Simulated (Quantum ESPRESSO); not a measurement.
## InP: 7 runs along one coordinate

System: InP (P6₃mc, 4 atoms in the cell).
Method: Kohn-Sham DFT of a periodic cell, r2SCAN, SG15 PBE 1.2, no spin polarisation (Quantum ESPRESSO 7.5).

The 7 runs differ only in the geometry, by an even scaling of the cell at fixed fractional positions. The structure derives from a Materials Project entry.

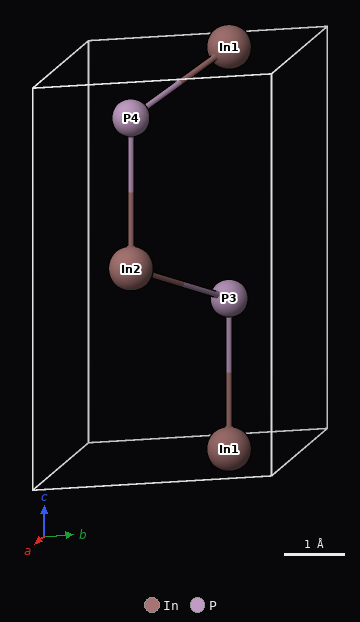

Figure 1. The structure of run 4 (ball-and-stick view of the cell of the calculation, seen slightly off an axis; atoms are numbered from 1 in the order of the input). An atom can appear more than once, as a periodic image.

### Input of run 4
```
&CONTROL
  calculation = 'scf'
  prefix = 'pwscf'
  outdir = './tmp'
  pseudo_dir = './pseudo'
  tstress = .true.
  disk_io = 'nowf'
/
&SYSTEM
  ibrav = 0
  nat = 4
  ntyp = 2
  ecutwfc = 70
  nbnd = 26
  input_dft = 'r2scan'
  occupations = 'smearing'
  smearing = 'fd'
  degauss = 0.00367493
  nosym = .true.
  nr1 = 48
  nr2 = 48
  nr3 = 72
/
&ELECTRONS
  conv_thr = 1d-08
  electron_maxstep = 120
  mixing_beta = 0.5
/
ATOMIC_SPECIES
In   114.8180 In_ONCV_PBE-1.2.upf
P     30.9738 P_ONCV_PBE-1.2.upf
CELL_PARAMETERS angstrom
   4.1681106533    0.0000000000    0.0000000000
  -2.0840553266    3.6096897115    0.0000000000
   0.0000000000    0.0000000000    6.8399900700
ATOMIC_POSITIONS crystal
In     0.3333333333    0.6666666667    0.0001962500
In     0.6666666667    0.3333333333    0.5001962500
P      0.3333333333    0.6666666667    0.3748047500
P      0.6666666667    0.3333333333    0.8748047500
K_POINTS automatic
5 5 3 0 0 0
```

Command:
```bash
OMP_NUM_THREADS=1 mpirun -n 4 pw.x -nk 2 -in pw.in > pw.out
```

Lattice vectors (Å) and fractional positions of run 4:
```
   4.168111    0.000000    0.000000
  -2.084055    3.609690    0.000000
   0.000000    0.000000    6.839990
In  0.333333  0.666667  0.000196
In  0.666667  0.333333  0.500196
P   0.333333  0.666667  0.374805
P   0.666667  0.333333  0.874805
```

Run 2 differs from it as follows:
```diff
-   4.1681106533    0.0000000000    0.0000000000
-  -2.0840553266    3.6096897115    0.0000000000
-   0.0000000000    0.0000000000    6.8399900700
+   4.1117779281    0.0000000000    0.0000000000
+  -2.0558889640    3.5609041404    0.0000000000
+   0.0000000000    0.0000000000    6.7475464396
```

### Results, with one run withheld

| run | volume per atom (Å³) | free energy per atom, from the lowest run given (meV) | pressure (GPa) | gap on the mesh (eV) |
| --- | --- | --- | --- | --- |
| 1 | 24.184 | 11.25 | 3.33 | 1.07 |
| 2 | 24.699 | ? | ? | ? |
| 3 | 25.213 | 0.00 | 0.12 | 0.82 |
| 4 | 25.728 | 1.55 | −1.23 | 0.69 |
| 5 | 26.242 | 7.24 | −2.44 | 0.57 |
| 6 | 26.757 | 16.59 | −3.52 | 0.45 |
| 7 | 27.272 | 29.21 | −4.47 | 0.34 |

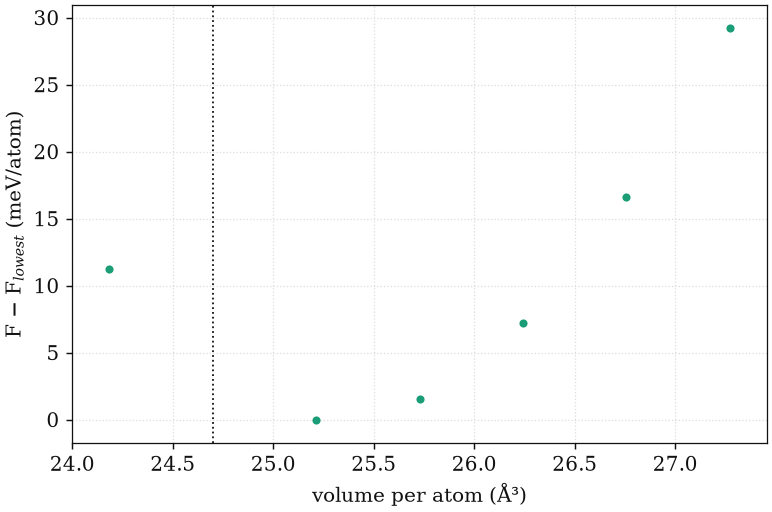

Figure 2. Free energy per atom of the runs given; the dotted line marks run 2.

Fit the runs given and predict run 2.

A cubic polynomial in V^(−2/3) (the Birch–Murnaghan form), fitted to the 6 runs given, misses them by at most 0.01 meV per atom. With x = V^(−2/3) − 0.11434 Å⁻², it reads F = 2.6875 − 3149.7 x + 9.0034e+05 x² + 2.5408e+06 x³ (meV per atom). At run 2 it gives 3.03 meV per atom, and the run itself gives 3.04. The slope of the fit gives a pressure −dF/dV of 1.72 GPa there, and the run prints 1.64 GPa. The two needn't agree exactly: the fit is approximate, and the printed stress carries an error of its own. The fit has its minimum at 25.286 Å³ per atom, where V d²F/dV² gives 69.3 GPa. Cell shape and fractional positions are held, so this is the stiffness under even scaling; the relaxed bulk modulus wasn't computed. The gap on the mesh goes, without turning, from 1.07 eV in run 1 to 0.34 eV in run 7; run 2 has 0.94 eV. These are gaps of this functional on this mesh, which can miss the band edges; they aren't the measured gap.

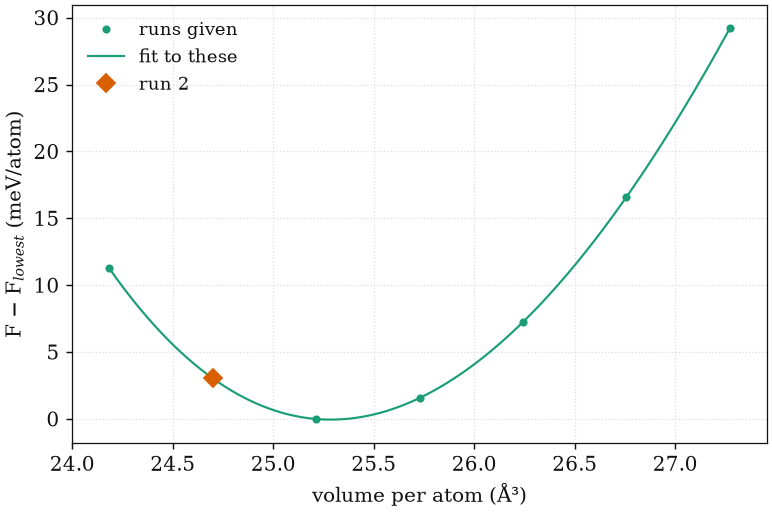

Figure 3. The fit and the withheld run.

### Some lines of the output (run 2)
```
[...]
     total energy              =    -233.75725946 Ry
     total energy              =    -234.03386814 Ry
     total energy              =    -234.04981939 Ry
     total energy              =    -234.05193240 Ry
     total energy              =    -234.05223864 Ry
     total energy              =    -234.05224438 Ry
     total energy              =    -234.05224560 Ry
     total energy              =    -234.05224580 Ry
     total energy              =    -234.05224581 Ry
     the Fermi energy is     8.2001 ev
!    total energy              =    -234.05224582 Ry
     The total energy is F=E-TS. E is the sum of the following terms:
     Computing stress (Cartesian axis) and pressure
          total   stress  (Ry/bohr**3)                   (kbar)     P=       16.37
```

Notes: Further notes kept with the run: potentials made for another functional. Points of doubt noted for this run: potentials made for another functional.

Time and hardware: 7 timed runs behind this (r2SCAN single point; inputs of 4 atoms) needed 2 to 2.1 min of wall time each (median 2 min), on 4 MPI ranks of Arm Neoverse V1. The hosts were shared, so the times are rough.
